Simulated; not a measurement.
# Geometry relaxation of Al5Cu3 (part 3 of 3)

Al5Cu3 (slab, 16 atoms in the cell); DFT PBEsol, scalar-relativistic, plane waves, PAW, no spin polarisation; cutoff 420 eV, 8×8×1 k-mesh, Gaussian smearing of 0.1 eV. The structure derives from an entry of the Crystallography Open Database. It belongs to a series of runs on one base structure; here: (1 1 0) slab, atoms relaxed.

Geometry of the input (Å; fractional positions):
```
4.8278  0.0000  0.0000
-2.4139  4.2378  0.0000
0.0000  0.0000  25.0126
Al 0.7500  0.5000  0.2998
Cu 0.7500  0.0000  0.3306
Cu 0.2500  0.0000  0.3306
Al 0.2500  0.5000  0.3613
Al 0.9093  0.8186  0.4153
Al 0.5907  0.1814  0.4153
Al 0.2500  0.5000  0.4693
Cu 0.2500  0.0000  0.5000
Cu 0.7500  0.0000  0.5000
Al 0.7500  0.5000  0.5307
Al 0.4093  0.8186  0.5847
Al 0.0907  0.1814  0.5847
Al 0.7500  0.5000  0.6387
Cu 0.7500  0.0000  0.6694
Cu 0.2500  0.0000  0.6694
Al 0.2500  0.5000  0.7002
```

**Output, continued**
```
  k-point 1: bands = ["-111.0583", "-111.0481", "-110.5158", "-110.5158", "-110.5055", "-110.5055", "-68.5954", "-68.5854", "-68.5811", "-68.5707", "-68.5607", "-68.4731", "-68.1165", "-68.1165", "-68.0948", "-68.0948", "-68.0526", "-68.0526", "-67.9654", "-67.9654", "-67.9563", "-67.9563", "-67.9556", "-67.9556", "-8.1474", "-7.3590", "-6.2682", "-4.5005", "-3.2241", "-2.9401", "-2.8925", "-2.7655", "-2.5148", "-2.4255", "-2.4109", "-2.3444", "-2.1306", "-2.0140", "-2.0042", "-1.9496", "-1.7680", "-1.6479", "-1.5273", "-1.5034", "-1.4809", "-1.2355", "-1.1766", "-1.1752", "-0.9888", "-0.9639", "-0.9112", "-0.8584", "-0.8499", "-0.8172", "-0.7083", "-0.5483", "-0.4331", "-0.3744", "-0.3742", "-0.2120", "-0.2112", "-0.2039", "0.1564", "0.1648", "0.2723", "0.7236", "0.9624", "1.2404", "1.3458", "1.6971", "1.7449", "2.0208", "2.1156", "2.3327", "2.4777", "3.3165", "3.8068", "4.1005", "4.6008", "4.6437", "4.6611", "4.8446", "4.9699", "5.2933", "5.5667", "5.6318", "6.2012", "6.2819"]
  k-point 2: bands = ["-111.0583", "-111.0481", "-110.5158", "-110.5158", "-110.5055", "-110.5055", "-68.5954", "-68.5854", "-68.5811", "-68.5707", "-68.5607", "-68.4731", "-68.1166", "-68.1166", "-68.0948", "-68.0948", "-68.0527", "-68.0527", "-67.9654", "-67.9654", "-67.9563", "-67.9563", "-67.9556", "-67.9556", "-7.7602", "-6.9769", "-5.8777", "-4.1770", "-3.9744", "-3.3258", "-2.9509", "-2.8331", "-2.7877", "-2.6358", "-2.3887", "-2.3342", "-2.2916", "-2.2265", "-2.0672", "-2.0499", "-1.8815", "-1.7899", "-1.6595", "-1.6584", "-1.5566", "-1.5075", "-1.4864", "-1.3093", "-1.0919", "-1.0357", "-1.0318", "-0.9392", "-0.9240", "-0.8956", "-0.8498", "-0.8200", "-0.7964", "-0.7538", "-0.3769", "-0.3767", "-0.2283", "-0.2100", "-0.2099", "0.3040", "0.3380", "0.6022", "0.7127", "0.7661", "1.1804", "1.6976", "2.1479", "2.4775", "2.6971", "2.7847", "3.2130", "3.7777", "4.2507", "4.6006", "4.8550", "4.9249", "5.2578", "5.4453", "5.6398", "5.7960", "6.0299", "6.2682", "6.2779", "6.8810"]
  k-point 20: bands = ["-111.0533", "-111.0532", "-110.5107", "-110.5107", "-110.5107", "-110.5107", "-68.5904", "-68.5904", "-68.5657", "-68.5657", "-68.5272", "-68.5272", "-68.1032", "-68.1032", "-68.1031", "-68.1031", "-68.0072", "-68.0072", "-68.0072", "-68.0072", "-67.9605", "-67.9605", "-67.9605", "-67.9605", "-6.6953", "-5.9672", "-4.8825", "-4.7872", "-4.7401", "-4.1156", "-4.0256", "-3.5401", "-3.1513", "-2.6244", "-2.4622", "-2.2662", "-2.0834", "-1.9390", "-1.8470", "-1.7979", "-1.7794", "-1.7516", "-1.5997", "-1.5804", "-1.5452", "-1.5118", "-1.4993", "-1.4170", "-1.3123", "-1.3105", "-1.2565", "-1.1729", "-1.1651", "-1.1508", "-1.1042", "-1.0982", "-1.0397", "-0.9212", "-0.9083", "-0.8580", "-0.8222", "-0.6986", "-0.6531", "-0.5593", "0.2208", "0.3441", "0.4874", "1.4992", "1.9975", "2.2380", "2.4076", "2.4620", "2.7197", "2.9905", "3.4270", "3.7962", "4.1902", "4.7799", "5.4278", "5.4572", "5.7618", "5.9280", "6.0352", "7.1007", "7.1662", "7.4114", "7.5128", "7.9234"]
--- Relaxed structure (5 steps of the walk, 5 accepted, 0 SCFs on fresh bases) ---
  F+E_penalty+E_count = -44777.83519094 eV   max|allowed force component| = 2.146e-3 eV/Å
  atoms:
    - { symbol: Al, position: [0.75, 0.49999999999999994, 0.31155713486286024] }
    - { symbol: Cu, position: [0.7499999999999999, 8.077935669463161e-28, 0.332073388162507] }
    - { symbol: Cu, position: [0.24999999999999994, 2.0194839173657902e-28, 0.332073388162507] }
    - { symbol: Al, position: [0.25, 0.49999999999999994, 0.35729380085695295] }
    - { symbol: Al, position: [0.9117076828038577, 0.8234153656077156, 0.4163737671706216] }
    - { symbol: Al, position: [0.5882923171961421, 0.17658463439228422, 0.4163737671706216] }
    - { symbol: Al, position: [0.25, 0.49999999999999994, 0.4685099695753899] }
    - { symbol: Cu, position: [0.24999999999999994, 2.0194839173657902e-28, 0.4999999974781561] }
    - { symbol: Cu, position: [0.7499999999999999, 8.077935669463161e-28, 0.4999999974781561] }
    - { symbol: Al, position: [0.75, 0.49999999999999994, 0.5314900422760368] }
    - { symbol: Al, position: [0.4117076828458608, 0.8234153656917214, 0.5836262307532492] }
    - { symbol: Al, position: [0.08829231715413922, 0.17658463430827842, 0.5836262307532492] }
    - { symbol: Al, position: [0.75, 0.49999999999999994, 0.6427062046743813] }
    - { symbol: Cu, position: [0.7499999999999999, 8.077935669463161e-28, 0.6679266084479328] }
    - { symbol: Cu, position: [0.24999999999999994, 2.0194839173657902e-28, 0.6679266084479328] }
    - { symbol: Al, position: [0.25, 0.49999999999999994, 0.688442863729444] }
```

**Trajectory as extended XYZ (Å, eV, eV/Å), 5 frames, from step=1 to step=5**
```
16
Lattice="4.8278 0.0000 0.0000 -2.4139 4.2378 0.0000 0.0000 0.0000 25.0126" Properties=species:S:1:pos:R:3:forces:R:3 step=1 energy=-44777.53047
Al    2.4139    2.1189    7.5000    0.0000   0.0000   0.8516
Cu    3.6209    0.0000    8.2686    0.0000   0.0000  -0.0464
Cu    1.2070    0.0000    8.2686    0.0000   0.0000  -0.0464
Al    0.0000    2.1189    9.0371    0.0000   0.0000  -0.4161
Al    2.4139    3.4692   10.3874    0.0000   0.1220  -0.0963
Al    2.4139    0.7686   10.3874    0.0000  -0.1220  -0.0963
Al    0.0000    2.1189   11.7378    0.0000   0.0000   0.0185
Cu    1.2070    0.0000   12.5063    0.0000   0.0000   0.0000
Cu    3.6209    0.0000   12.5063    0.0000   0.0000   0.0000
Al    2.4139    2.1189   13.2749    0.0000   0.0000  -0.0185
Al    0.0000    3.4692   14.6252    0.0000   0.1220   0.0963
Al    0.0000    0.7686   14.6252    0.0000  -0.1220   0.0963
Al    2.4139    2.1189   15.9755    0.0000   0.0000   0.4161
Cu    3.6209    0.0000   16.7441    0.0000   0.0000   0.0464
Cu    1.2070    0.0000   16.7441    0.0000   0.0000   0.0464
Al    0.0000    2.1189   17.5126    0.0000   0.0000  -0.8516
16
Lattice="4.8278 0.0000 0.0000 -2.4139 4.2378 0.0000 0.0000 0.0000 25.0126" Properties=species:S:1:pos:R:3:forces:R:3 step=2 energy=-44777.78553
Al    2.4139    2.1189    7.6937    0.0000   0.0000   0.3074
Cu    3.6209    0.0000    8.2897    0.0000   0.0000  -0.0242
Cu    1.2070    0.0000    8.2897    0.0000   0.0000  -0.0242
Al    0.0000    2.1189    9.0030    0.0000   0.0000  -0.2426
Al    2.4139    3.4777   10.3911    0.0000   0.0938   0.0608
Al    2.4139    0.7601   10.3911    0.0000  -0.0938   0.0608
Al    0.0000    2.1189   11.7306    0.0000   0.0000   0.0473
Cu    1.2070    0.0000   12.5063    0.0000   0.0000   0.0000
Cu    3.6209    0.0000   12.5063    0.0000   0.0000   0.0000
Al    2.4139    2.1189   13.2820    0.0000   0.0000  -0.0473
Al    0.0000    3.4777   14.6215    0.0000   0.0938  -0.0608
Al    0.0000    0.7601   14.6215    0.0000  -0.0938  -0.0608
Al    2.4139    2.1189   16.0097    0.0000   0.0000   0.2426
Cu    3.6209    0.0000   16.7230    0.0000   0.0000   0.0242
Cu    1.2070    0.0000   16.7230    0.0000   0.0000   0.0242
Al    0.0000    2.1189   17.3190    0.0000   0.0000  -0.3074
16
Lattice="4.8278 0.0000 0.0000 -2.4139 4.2378 0.0000 0.0000 0.0000 25.0126" Properties=species:S:1:pos:R:3:forces:R:3 step=3 energy=-44777.83252
Al    2.4139    2.1189    7.7975    0.0000   0.0000  -0.0236
Cu    3.6209    0.0000    8.2984    0.0000   0.0000   0.0064
Cu    1.2070    0.0000    8.2984    0.0000   0.0000   0.0064
Al    0.0000    2.1189    8.9471    0.0000   0.0000  -0.0060
Al    2.4139    3.4988   10.4059    0.0000  -0.0505   0.0399
Al    2.4139    0.7389   10.4059    0.0000   0.0505   0.0399
Al    0.0000    2.1189   11.7343    0.0000   0.0000  -0.0499
Cu    1.2070    0.0000   12.5063    0.0000   0.0000   0.0000
Cu    3.6209    0.0000   12.5063    0.0000   0.0000   0.0000
Al    2.4139    2.1189   13.2784    0.0000   0.0000   0.0499
Al    0.0000    3.4988   14.6067    0.0000  -0.0505  -0.0399
Al    0.0000    0.7389   14.6067    0.0000   0.0505  -0.0399
Al    2.4139    2.1189   16.0655    0.0000   0.0000   0.0060
Cu    3.6209    0.0000   16.7143    0.0000   0.0000  -0.0064
Cu    1.2070    0.0000   16.7143    0.0000   0.0000  -0.0064
Al    0.0000    2.1189   17.2152    0.0000   0.0000   0.0236
16
Lattice="4.8278 0.0000 0.0000 -2.4139 4.2378 0.0000 0.0000 0.0000 25.0126" Properties=species:S:1:pos:R:3:forces:R:3 step=4 energy=-44777.83473
Al    2.4139    2.1189    7.8018    0.0000   0.0000  -0.0233
Cu    3.6209    0.0000    8.3082    0.0000   0.0000   0.0041
Cu    1.2070    0.0000    8.3082    0.0000   0.0000   0.0041
Al    0.0000    2.1189    8.9477    0.0000   0.0000  -0.0219
Al    2.4139    3.4873   10.4151    0.0000   0.0182   0.0096
Al    2.4139    0.7505   10.4151    0.0000  -0.0182   0.0096
Al    0.0000    2.1189   11.7224    0.0000   0.0000   0.0039
Cu    1.2070    0.0000   12.5063    0.0000   0.0000   0.0000
Cu    3.6209    0.0000   12.5063    0.0000   0.0000   0.0000
Al    2.4139    2.1189   13.2902    0.0000   0.0000  -0.0039
Al    0.0000    3.4873   14.5976    0.0000   0.0182  -0.0096
Al    0.0000    0.7505   14.5976    0.0000  -0.0182  -0.0096
Al    2.4139    2.1189   16.0650    0.0000   0.0000   0.0219
Cu    3.6209    0.0000   16.7045    0.0000   0.0000  -0.0041
Cu    1.2070    0.0000   16.7045    0.0000   0.0000  -0.0041
Al    0.0000    2.1189   17.2109    0.0000   0.0000   0.0233
16
Lattice="4.8278 0.0000 0.0000 -2.4139 4.2378 0.0000 0.0000 0.0000 25.0126" Properties=species:S:1:pos:R:3:forces:R:3 step=5 energy=-44777.83519
Al    2.4139    2.1189    7.7929    0.0000   0.0000   0.0017
Cu    3.6209    0.0000    8.3060    0.0000   0.0000   0.0012
Cu    1.2070    0.0000    8.3060    0.0000   0.0000   0.0012
Al    0.0000    2.1189    8.9369    0.0000   0.0000  -0.0009
Al    2.4139    3.4894   10.4146    0.0000  -0.0009  -0.0021
Al    2.4139    0.7483   10.4146    0.0000   0.0009  -0.0021
Al    0.0000    2.1189   11.7187    0.0000   0.0000   0.0014
Cu    1.2070    0.0000   12.5063    0.0000   0.0000   0.0000
Cu    3.6209    0.0000   12.5063    0.0000   0.0000   0.0000
Al    2.4139    2.1189   13.2940    0.0000   0.0000  -0.0014
Al    0.0000    3.4894   14.5980    0.0000  -0.0009   0.0021
Al    0.0000    0.7483   14.5980    0.0000   0.0009   0.0021
Al    2.4139    2.1189   16.0758    0.0000   0.0000   0.0009
Cu    3.6209    0.0000   16.7066    0.0000   0.0000  -0.0012
Cu    1.2070    0.0000   16.7066    0.0000   0.0000  -0.0012
Al    0.0000    2.1189   17.2198    0.0000   0.0000  -0.0017
```

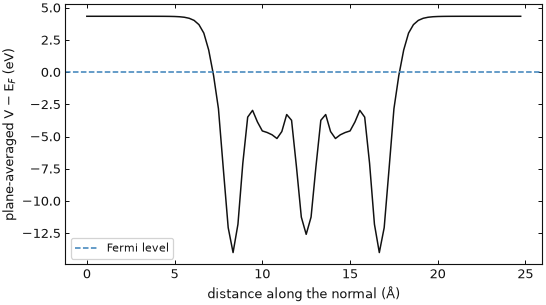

Fig. 1: Plane average of the electrostatic potential energy of an electron across the cell, from the Fermi level. The vacuum level lies 4.33 eV above the Fermi level.

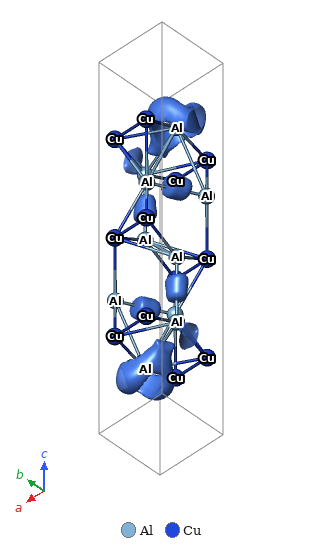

Fig. 2: Isosurface of the electron localisation function at 0.7 (blue), seen at an oblique angle. Core shells and regions of very low density are left out. Sticks mark near contacts. Values along some short contacts: Cu–Cu (2.41 Å): the ELF is about 0.25 at the midpoint; no localised pair between them. Al–Cu (2.49 Å): the ELF peaks at about 0.70 between the atoms. The fields are those of the smooth PAW valence density.

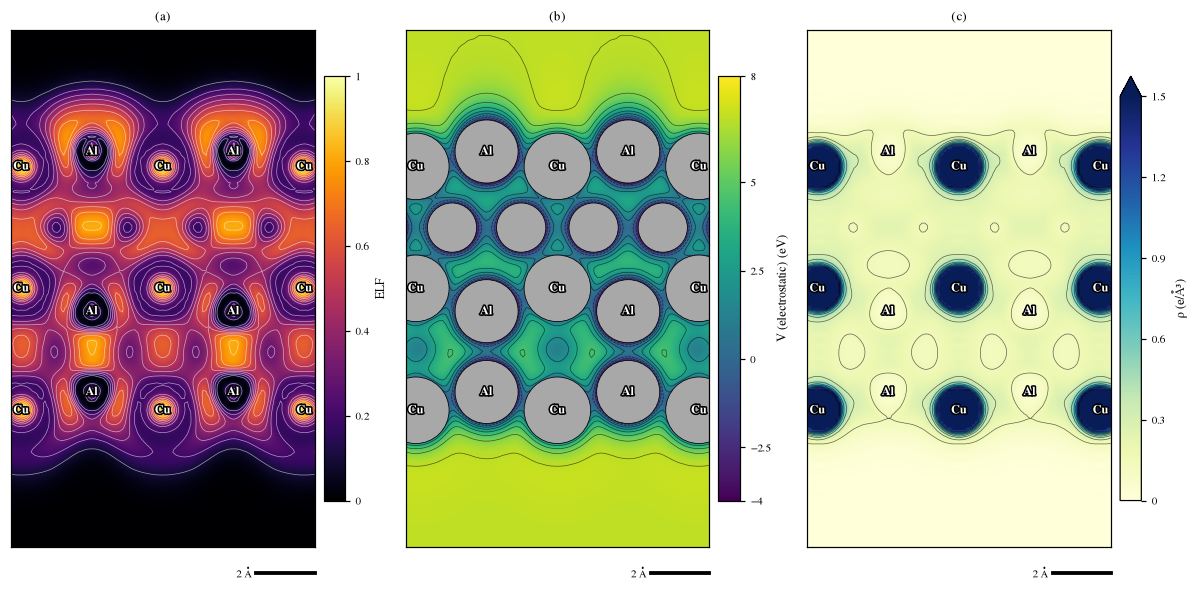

Fig. 3: (a) electron localisation function; (b) electrostatic potential energy of an electron; (c) valence electron density on the (100) plane of the calculation cell, a cut from vacuum to vacuum. Grey discs, where drawn, cover atomic cores. Al–Cu (2.52 Å): the density is about 0.3 e/Å³ at the midpoint; the ELF peaks at about 0.65 between the atoms. Al–Cu (2.52 Å): the density is about 0.3 e/Å³ at the midpoint; the ELF peaks at about 0.65 between the atoms. Al–Al (2.78 Å): ρ is about 0.22 e/Å³ halfway; the ELF peaks at about 0.80 between the atoms, which marks localised, shared-pair bonding. The density dies away to nearly zero in the vacuum. The strong features right at Cu lie inside the PAW spheres (semicore, d or f shells) and say nothing about bonding.

Time and hardware: the PBEsol relaxation behind this (16 atoms in its input) needed 3.9 min of wall time on 2 threads of AMD EPYC 7R43 (Zen 3), with a peak memory of 1.3 GiB. Command: `dft run input.yaml --threads 2 --pin off --max-ram 5120MiB --backend cpu --events-out ev --progress --plain --runs-dir out`. The host was shared, so the time is rough. The program was a development build.
